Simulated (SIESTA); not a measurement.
System: AlAu₂, space group I4/mmm (No. 139).

The given structure:
```
Au Al
1.0
    -1.67151    1.67151    4.39908
     1.67151   -1.67151    4.39908
     1.67151    1.67151   -4.39908
Au Al
2 1
Direct
  0.34373 0.34373 0.00000
  0.65627 0.65627 0.00000
  0.00000 0.00000 0.00000
```

Computed with SIESTA 5.4.2: DFT in numerical atomic orbitals with pseudopotentials, no spin polarisation; energies at scaled volumes of the given cell, shape and fractions fixed, counted from the fit's minimum, third-order Birch-Murnaghan fit. Level: PBEsol.

```tsv
setting	value
k mesh	11×11×11
occupations	Fermi–Dirac
smearing width	0.05 eV
potentials	PseudoDojo 0.4 standard, converted to PSML, two zetas on semicore shells
program settings	basis DZP, mesh cutoff 800 Ry
```

Describe the result: the energy and pressure against volume. The volume takes the values 15.40, 15.73, 16.06, 16.39, 16.72, 17.04, 17.37 Å³/atom.

A third-order Birch–Murnaghan fit gives V0 = 16.18 Å³/atom, B0 = 152 GPa and B′ = 6.2. The energy is 20.01 meV/atom at volume 15.40 Å³/atom and 34.72 meV/atom at 17.37 Å³/atom; the lowest computed point is at volume 16.06 Å³/atom (0.44 meV/atom), in a single well. The pressure falls from 8.69 GPa at volume 15.40 Å³/atom to −8.65 GPa at 17.37 Å³/atom, and changes sign near 16.20 Å³/atom.

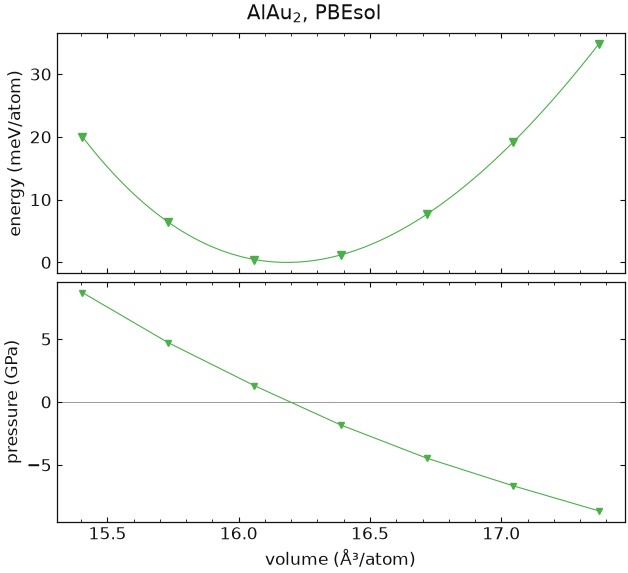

Keep in mind: mulliken charges of long orbitals; short basis over semicore shells; spin-orbit coupling left out, heavy elements; the atomic fractions, and in a volume scan the shape, are frozen while scaling, which makes layered, chain and framework solids too stiff.

Timing: the PBEsol equation of state behind this (3 atoms in its input) took 15 min (wall time) on one thread of Arm Neoverse V2. The host was shared, so the time is rough.
